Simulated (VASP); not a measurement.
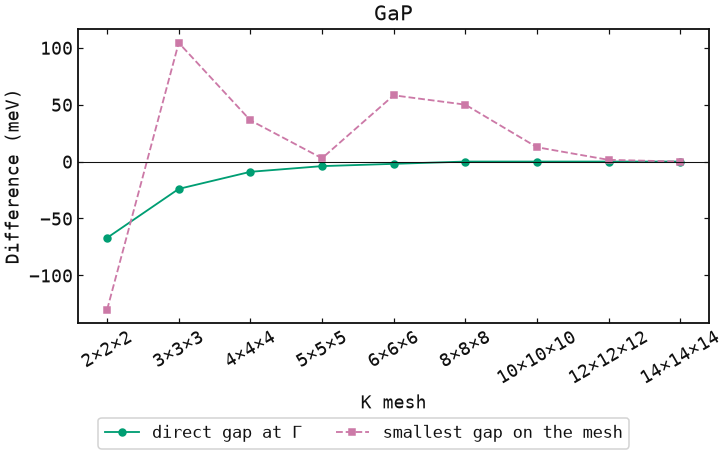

Gaps of zincblende GaP, space group F-43m, 2 atoms in the primitive cell (cubic a = 5.451 Å) as the k mesh is raised, all else fixed. The plot shows differences from the last run. Method: PBE, VASP PAW PBE potentials, release 64 (Ga_d_GW, P_GW), no spin polarisation, no spin-orbit coupling, 600 eV cutoff, Gaussian smearing of 0.02 eV (VASP 6.6.1).

Question: Which k mesh is enough for 10 meV?

Answer: The direct gap at Γ starts −67 meV from the last run and stays within 10 meV of it from 4×4×4 on. The smallest gap on the mesh also hangs on how near the points fall to the band edges: over the last three meshes it lies between 1.592 and 1.605 eV, so it isn't settled to 10 meV.

| k mesh | direct gap at Γ (eV) | smallest gap on the mesh (eV) |
| --- | --- | --- |
| 2×2×2 | 1.756 | 1.462 |
| 3×3×3 | 1.799 | 1.696 |
| 4×4×4 | 1.814 | 1.628 |
| 5×5×5 | 1.819 | 1.595 |
| 6×6×6 | 1.821 | 1.650 |
| 8×8×8 | 1.823 | 1.642 |
| 10×10×10 | 1.823 | 1.605 |
| 12×12×12 | 1.823 | 1.594 |
| 14×14×14 | 1.823 | 1.592 |

Measured GaP has its conduction bottom near X; the order of its valleys hangs on the functional and the volume. LDA, GGA and most meta-GGA functionals understate gaps.

Time and hardware: 9 timed runs behind this (PBE single point; inputs of 2 atoms) needed 4.7 to 42 s of wall time each (median 9.6 s), on one MPI rank of Intel Xeon 6975P-C (Granite Rapids). Launch command: `mpirun -np 1 vasp_std > vasp.out`. The hosts were shared, so the times are rough.
